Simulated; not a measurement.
# Calculations on CuPd

## 1. Relaxation

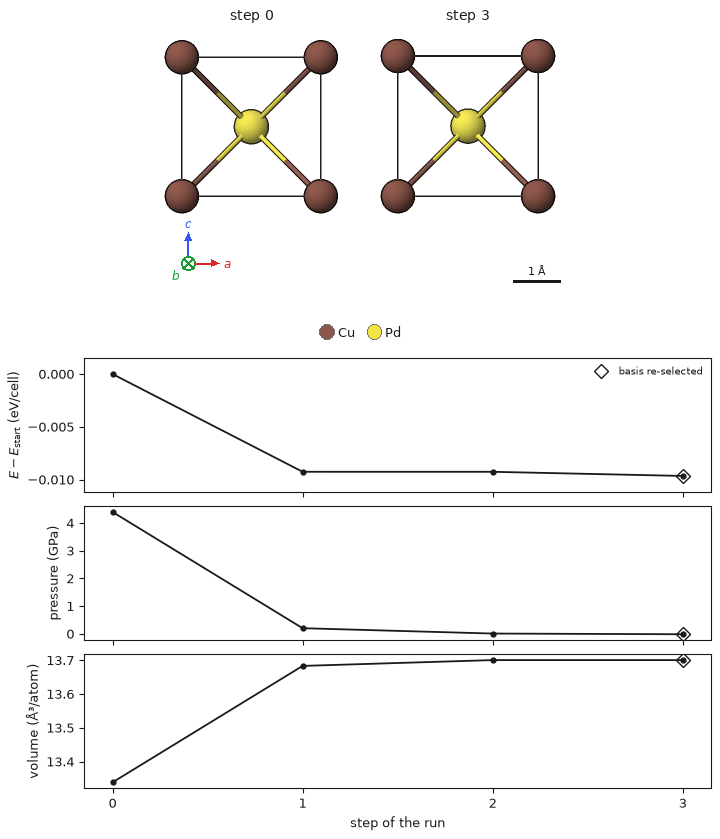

First and last geometry of a relaxation of solid CuPd (set up in Pm-3m), with the history of the run. A ball-and-stick model of the cell of the calculation, seen along the b axis.

Level of theory: DFT PBE, scalar-relativistic, plane waves, PAW. Settings: plane-wave cutoff 420 eV; k-point mesh 14 × 14 × 14; occupations gaussian; smearing width 0.1 eV; no spin polarisation; cell and atoms relaxed; force threshold 0.005 eV/Å; at most 80 steps.

Read the history and describe the run.

It converged. No atom moves by more than 0.005 Å relative to the cell. The drawn cell changes as follows: a = b = c 2.988 → 3.015 Å (+0.9 %); the volume changes by +2.7 %. Some distances before and after: Cu–Pd 2.588 → 2.611 Å. The space group stays Pm-3m (No. 221). The energy falls by 9.6 meV per cell of the calculation in 2 accepted moves (3 points after the start). All forces vanish by symmetry, so only the cell relaxes. Pressure: 4.40 GPa at the start and −0.01 GPa at the end. The SCF was repeated once at an unchanged geometry on a basis and grid sized afresh for the cell, which shifted the energy by 0.4 meV per cell of the calculation at most.

```csv
step,"E − E(0), meV/atom","pressure, GPa","volume, Å³/atom",note
0,0.00,4.40,13.339,
1,-4.63,0.20,13.683,
2,-4.63,0.01,13.701,
3,-4.82,-0.01,13.701,"same geometry, new basis"
```

## 2. Relaxation

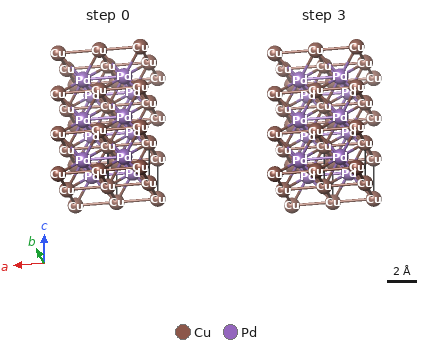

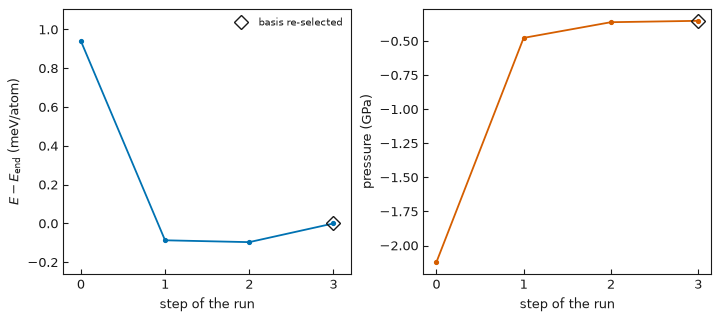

First and last geometry of a relaxation of a crystal of CuPd (set up in P4/mmm), with the history of the run. Style: ball-and-stick. Shown: the cell of the calculation, repeated 2 × 2 × 3 with one cell outlined, from a free direction.

Case: uniaxial strain along c of +3.0 %; a, b and atoms relaxed.

Computed with DFT PBE, scalar-relativistic, plane waves, PAW.

Input
```yaml
crystal:
  lattice:
    - [2.9921769984, 0.0, 0.0]
    - [0.0, 2.9921769984, 0.0]
    - [0.0, 0.0, 3.105231545]
  atoms:
    - { symbol: Cu, position: [0.0, 0.0, 0.0] }
    - { symbol: Pd, position: [0.5, 0.5, 0.5] }
basis:
  ecutwfc: 420
kpoints:
  mp_grid: { grid: [14, 14, 14] }
hamiltonian:
  xc: pbe
scf:
  occupations: { method: gaussian, width: 0.1 }
output:
  forces: true
  stress: true
  eigenvalues: true
relax:
  adjacent_minimum: "off"
  f_tol: 0.008
  max_steps: 40
  cell: { stress_tol: 0.05, fix: [c, angles] }
```

Did the run converge, and what did it change?

It converged. The energy falls by 0.9 meV per atom in 2 accepted moves (3 points after the start). All forces vanish by symmetry, so only the cell relaxes. Pressure: −2.12 GPa at the start and −0.35 GPa at the end. At 1 point the geometry stayed and the basis and grid were re-selected for the new cell (energy shift of 0.1 meV per atom at most each time). The atoms keep their places relative to the cell (all moves are under 0.005 Å). The volume changes by −1.2 %, with a = b 2.992 → 2.974 Å (−0.6 %), c unchanged at 3.105 Å. Near-neighbour distances that change, for instance: Cu1–Cu1 2.992 → 2.974 Å, Pd2–Pd2 2.992 → 2.974 Å, Cu1–Pd2 2.624 → 2.614 Å.

## 3. A change

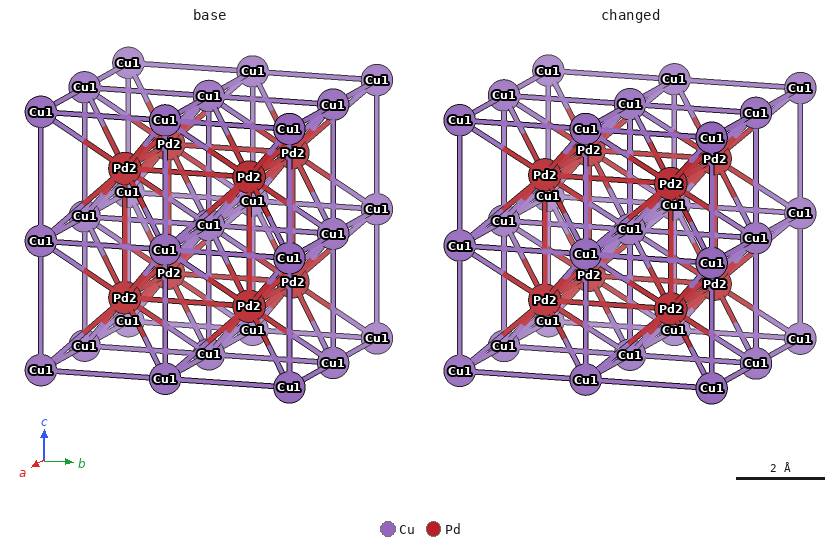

Left: a crystal of CuPd (set up in Pm-3m). Right: the same structure after one change, at the same scale. Style: ball-and-stick. Shown: the cell of the calculation, repeated 2 × 2 × 2 with one cell outlined, slightly off an axis.

These are results of DFT PBE, scalar-relativistic, plane waves, PAW, not measurements. Set-up: plane-wave cutoff 420 eV; k-point mesh 14 × 14 × 14; occupations gaussian; smearing width 0.1 eV; no spin polarisation.

**Which change leads from the left to the right?**

Uniaxial strain along c, −3.0 %, is applied. The a and b axes and the atoms are relaxed.

**What does the change do?**

The drawn cell changes as follows: a = b 3.015 → 3.056 Å (+1.4 %), c 3.015 → 2.924 Å (−3.0 %); the volume changes by −0.3 %. The atoms keep their places relative to the cell (all moves are under 0.005 Å). Near-neighbour distances before and after: Cu–Cu 3.015 → 2.924 to 3.056 Å, Pd–Pd 3.015 → 2.924 to 3.056 Å. The space group (tolerance 0.01 Å) goes from Pm-3m (No. 221) to P4/mmm (No. 123). Energy change: +2.1 meV per atom. The pressure goes from 0.0 to 0.5 GPa. The principal stresses (compression positive) are 1.6 GPa along c and none across it.

## 4. Series

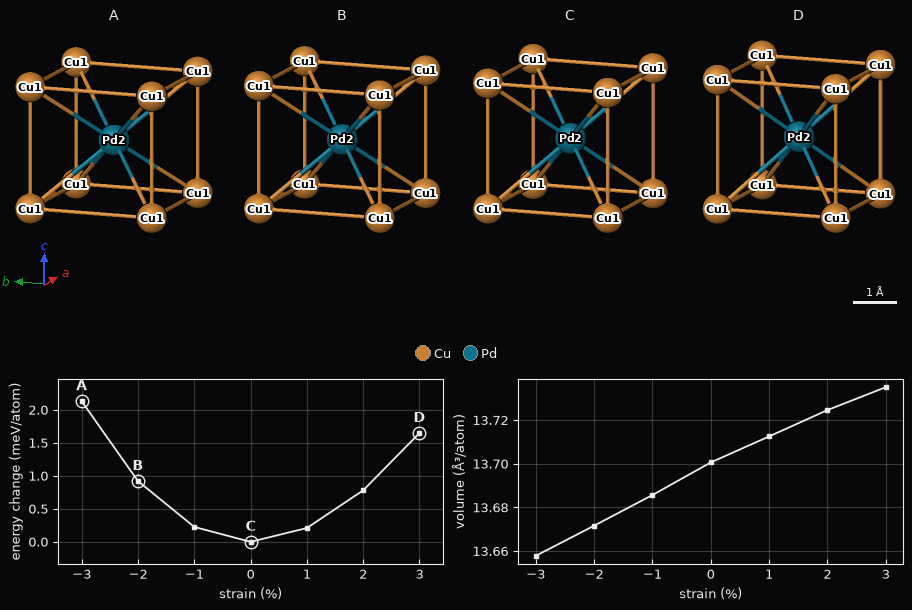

Members of a series of calculations on crystalline CuPd (set up in Pm-3m), marked on the first curve. The picture is a ball-and-stick view of the cell of the calculation, seen from a free direction.

Computed with DFT PBE, scalar-relativistic, plane waves, PAW. Settings: plane-wave cutoff 420 eV; k-point mesh 14 × 14 × 14; occupations gaussian; smearing width 0.1 eV; no spin polarisation.

Q: Describe the series.

A: Uniaxial strain along c; a, b and atoms relaxed. A (strain −3.0 %): energy change 2.1 meV/atom, volume 13.66 Å³ per atom. B (strain −2.0 %): energy change 0.9 meV/atom, volume 13.67 Å³ per atom. C (strain 0.0 %): energy change 0.0 meV/atom, volume 13.70 Å³ per atom. D (strain 3.0 %): energy change 1.6 meV/atom, volume 13.74 Å³ per atom. The rest compares A with D. The drawn cell changes as follows: a = b 3.056 → 2.974 Å (−2.7 %), c 2.924 → 3.105 Å (+6.2 %); the volume changes by +0.6 %. Among the bonded contacts that change: Cu–Cu 2.924 → 3.105 Å, Pd–Pd 2.924 → 3.105 Å, Cu–Cu 3.056 → 2.974 Å.

Wall time of the runs with 2 atoms in the input, where recorded: PBE single point, 4.1 s; PBE cell relaxation (7 runs), 27 to 29 s each. They ran on one thread of Arm Neoverse N1 (where recorded). This isn't a like-for-like benchmark. Some hosts were shared, so the times are rough. The program was a development build.
